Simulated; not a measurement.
Consider V2O3.

The calculation's input:

```
crystal:
  lattice:
    - [2.4709073542, 1.4265790261, 4.6634305105]
    - [-2.4709073542, 1.4265790261, 4.6634305105]
    - [0.0, -2.8531580522, 4.6634305105]
  atoms:
    - { symbol: V, position: [0.3414049223, 0.3414049223, 0.3414049223], spin: 2.0 }
    - { symbol: V, position: [0.1585950777, 0.1585950777, 0.1585950777], spin: 2.0 }
    - { symbol: V, position: [0.6585950777, 0.6585950777, 0.6585950777], spin: 2.0 }
    - { symbol: V, position: [0.8414049223, 0.8414049223, 0.8414049223], spin: 2.0 }
    - { symbol: O, position: [0.9269047914, 0.25, 0.5730952086] }
    - { symbol: O, position: [0.5730952086, 0.9269047914, 0.25] }
    - { symbol: O, position: [0.25, 0.5730952086, 0.9269047914] }
    - { symbol: O, position: [0.0730952086, 0.75, 0.4269047914] }
    - { symbol: O, position: [0.4269047914, 0.0730952086, 0.75] }
    - { symbol: O, position: [0.75, 0.4269047914, 0.0730952086] }
magnetization:
  spin_polarized: true
kpoints:
  mp_grid: { grid: [9, 9, 9] }
scf:
  occupations: { method: fermi_dirac, width: 0.05 }
hamiltonian:
  xc: lda
  pseudopotentials: { kind: paw }
output:
  forces: true
  stress: true
  populations: true
  efg:
    quadrupole_moments_barn: { V: -0.052, O: -0.02558 }
    contact_densities: true
  write_density: true
  write_potential: true
  elf: true
  volumetric_format: npy
```

Command:

```sh
dft run input.yaml --threads 4 --pin off --max-ram 8192MiB --backend cpu --events-out ev --progress --plain --runs-dir out
```

Below, planes, directions and counts refer to the conventional cell (a = 4.94 Å, b = 4.94 Å, c = 13.99 Å, α = 90.00°, β = 90.00°, γ = 120.00°).

Space group R-3c; computed pressure about −18 GPa in this cell; spin-polarised.

Method: DFT, LDA, plane-wave PAW, default files, scalar-relativistic.

Q: Predict the valence pseudo-density, electron localisation function and spin density between the atoms.

A: V–O (1.98 Å): ρ is about 0.64 e/Å³ halfway; the ELF peaks at about 0.85 in the valence shell of O, 0.6 Å from its nucleus, and is about 0.20 at the midpoint; no localised pair shows between them.
V–V (2.56 Å): ρ at the midpoint is about 0.33 e/Å³; the ELF is about 0.30 at the midpoint (no localised pair shows between them).
V–O (2.05 Å): ρ at the midpoint is about 0.55 e/Å³; the ELF peaks at about 0.80 in the valence shell of O, 0.6 Å from its nucleus, and is about 0.15 at the midpoint; no localised pair shows between them.
The spin density sits on V: +0.8 μB (×12) in one cell of 30 atoms: parallel moments (a ferromagnetic arrangement) in this solution. The cell of the calculation (10 atoms) carries 4.3 μB of net spin moment.

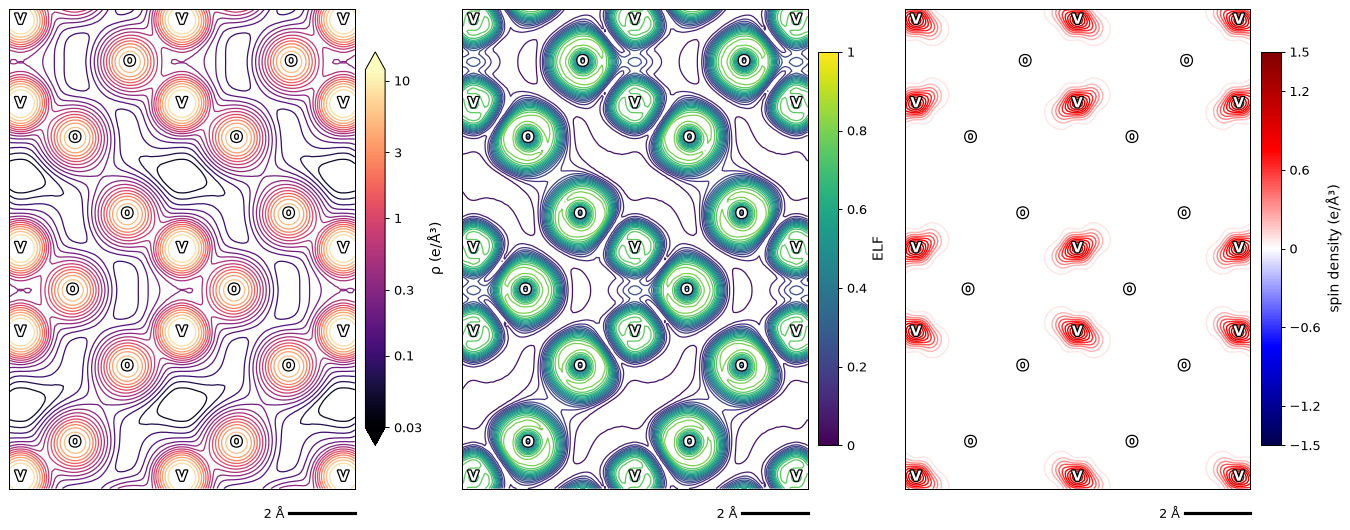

Computed valence pseudo-density, electron localisation function and spin density on the (010) plane of the conventional cell, in this order. 

In a PAW calculation such maps are meaningful between the atoms, not at the nuclei.

Timing: the run behind this (10 atoms in its input) took 8.6 s of wall time on 4 threads of AMD EPYC 9R45 (Zen 5), with a peak memory of 1 GiB. The host was shared, so the time is rough. The program was a development build.
